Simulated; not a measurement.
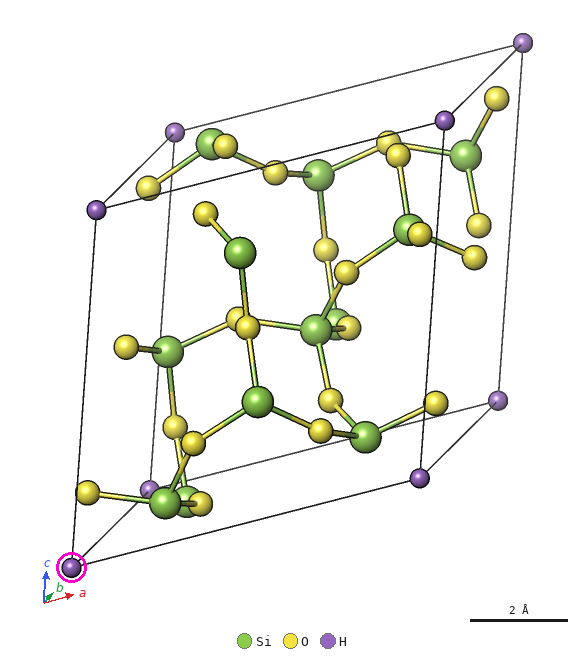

Crystal structure, ball-and-stick style, seen slightly off an axis. The box is the simulation cell; atoms on or close to its faces, edges and corners are drawn wherever they repeat.

The composition is Si₉HO₁₈.

**What is Si bonded to?**

Four O in a tetrahedral arrangement at about 1.6 Å.

**What sits at the ringed site, and what is around it?**

It is a hydrogen atom to which the drawing's distance rule gives no bond; its nearest neighbours are six O and two Si at about 2.4 to 2.5 Å.

**Is the bonded network molecular, chain-like, layered or three-dimensional?**

The bonds build a three-dimensional framework; H atoms get no bond from the drawing's distance rule.

Origin of the cell: a structure listed in the Materials Project, repeated into a supercell with a point defect put in. The atoms were relaxed in a fixed cell with the program, DFT PBE, scalar-relativistic, plane waves, PAW.

Timing: the PBE relaxation behind this (28 atoms in its input) took 60 s of wall time on 4 threads of Intel Xeon Platinum 8375C (Ice Lake), with a peak memory of 1.1 GiB. The host was shared, and the program was a development build.
